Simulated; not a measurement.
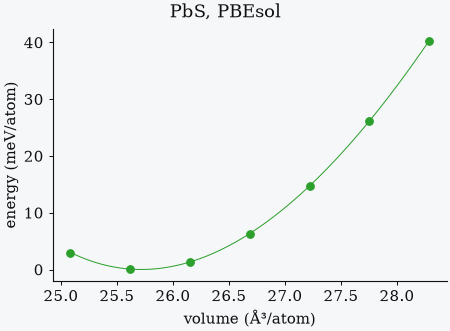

Method: plane-wave DFT, no spin polarisation; energies at scaled volumes of the given cell, shape and fractions fixed, counted from the fit's minimum, third-order Birch-Murnaghan fit. Level: PBEsol.

- k mesh: 8×8×8
- occupations: Fermi–Dirac
- smearing width: 0.05 eV
- potentials: built-in PAW
- wave cutoff: 420 eV
- density cutoff: 1680 eV

Cell as given: a = 4.227 Å, b = 4.227 Å, c = 4.227 Å, α = 59.98°, β = 59.98°, γ = 59.98°; 2 atoms.

Energy against volume for PbS, space group R3m (No. 160).

A third-order Birch–Murnaghan fit gives V0 = 25.72 Å³/atom, B0 = 59.3 GPa and B′ = 4.2. The energy is 3.00 meV/atom at volume 25.08 Å³/atom and 40.33 meV/atom at 28.29 Å³/atom; the lowest computed point is at volume 25.62 Å³/atom (0.08 meV/atom), in a single well.

Caveats: spin-orbit coupling left out, heavy elements; the atomic fractions, and in a volume scan the shape, are frozen while scaling, which makes layered, chain and framework solids too stiff.

Time and hardware: a run of the PBEsol equation of state behind this (2 atoms in its input) took 22 s of wall time on one thread of Intel Xeon at 2.3 GHz. The host was shared with other jobs. The program was a development build.
